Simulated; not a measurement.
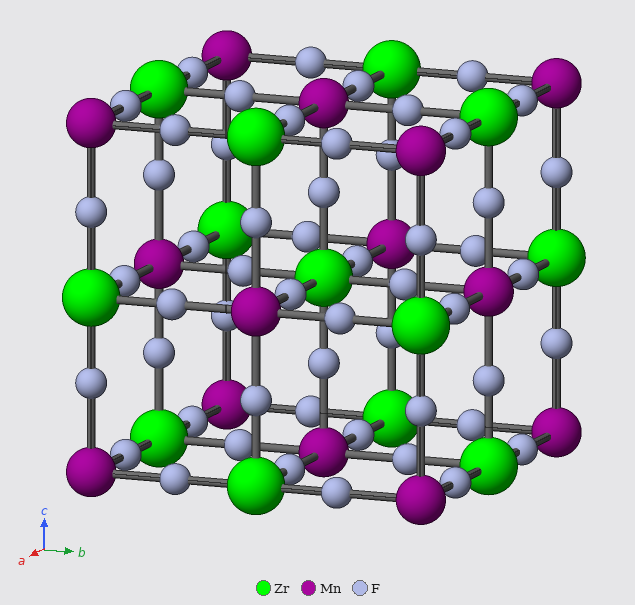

The figure gives a ball-and-stick picture of the atoms, viewed slightly off an axis. One conventional unit cell is outlined, and atoms on its boundary appear in each equivalent place.

Size of the cell: a = 8.228 Å, b = 8.228 Å, c = 8.228 Å, α = 90.00°, β = 90.00°, γ = 90.00°.

The bonds drawn are F–Mn up to 2.55 Å, F–Zr up to 2.54 Å (cut-off distances).

The composition is ZrMnF$_{6}$.

### Give the crystal system and centring.

Face-centred cubic.

### What lies around F?

One Zr and one Mn in a linear arrangement (about 2.0 Å to Zr, 2.1 Å to Mn).

### What is the coordination of Zr?

Six F in an octahedral arrangement at about 2.0 Å.

### How far does the bonding extend?

The bonds build a three-dimensional framework.

Starting structure: a structure listed in the Materials Project. Earlier steps of the study, as a rule a relaxation of our own, may have changed the cell and positions, so they can lie some per cent off the listed ones. The program was used for an electronic-structure calculation on it.

The PBE single point behind this (8 atoms in its input) took 16 s (wall time) on one thread of Arm Neoverse V1, with a peak memory of 0.46 GiB. Command: `dft run input.yaml --threads 1 --pin off --max-ram 2560MiB --backend cpu --events-out ev --progress --plain --runs-dir out`. The host was shared, so the time is rough. The program was a development build.
